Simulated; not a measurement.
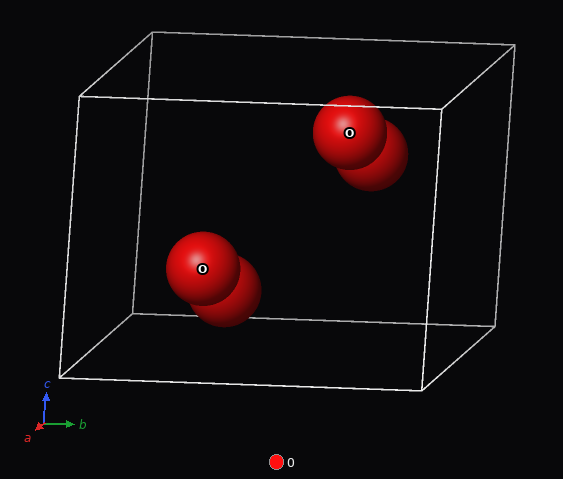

Drawn in the ball-and-stick manner and seen slightly off an axis. The wireframe shows the conventional unit cell.

O, space group P2/c (No. 13), a = 3.908 Å, b = 3.892 Å, c = 3.019 Å, α = 90.00°, β = 110.69°, γ = 90.00°. It goes back to a structure listed in the Materials Project. The cell was then strained or its atoms displaced on purpose. The program was used for an electronic-structure calculation on it.

This one geometry was computed with an electronic-structure code (DFT, plane waves, PAW) at three levels of theory: PBE, r2SCAN and HSE06.

Which level gives the highest pressure at this volume, and what does that say about its equilibrium volume?

Answer. Highest: PBE (7.3 GPa), which points to the largest equilibrium volume. Lowest, with the smallest volume: HSE06 (-2.4 GPa). Levels within 0.5 GPa of each other can't be told apart.

How does the band gap change with the level of theory?

Answer. PBE: a gap of 0.72 eV, indirect; r2SCAN: a gap of 0.79 eV, indirect; HSE06: a gap of 1.47 eV, indirect.

Collect the results in a table.

Answer.
| level | cutoff (eV) | k-mesh of the run's cell | gap (eV) | pressure (GPa) |
| --- | --- | --- | --- | --- |
| PBE | 420 | 8×6×10 | 0.72 | 7.3 |
| r2SCAN | 500 | 8×6×10 | 0.79 | 1.8 |
| HSE06 | 420 | 6×4×6 | 1.47 | -2.4 |

Gaps are taken on the k-mesh, the band path or extra points of each run.

Wall time of the runs with 4 atoms in the input: PBE single point, 4.4 s; r2SCAN single point, 13 s; HSE06 single point, 68 s. They ran on 4 threads of AMD EPYC 7571. Launch command: `dft run input.yaml --threads 4 --pin off --max-ram 4608MiB --backend cpu --events-out ev --progress --plain --runs-dir out`. This isn't a like-for-like benchmark. The hosts were shared, and the program was a development build.
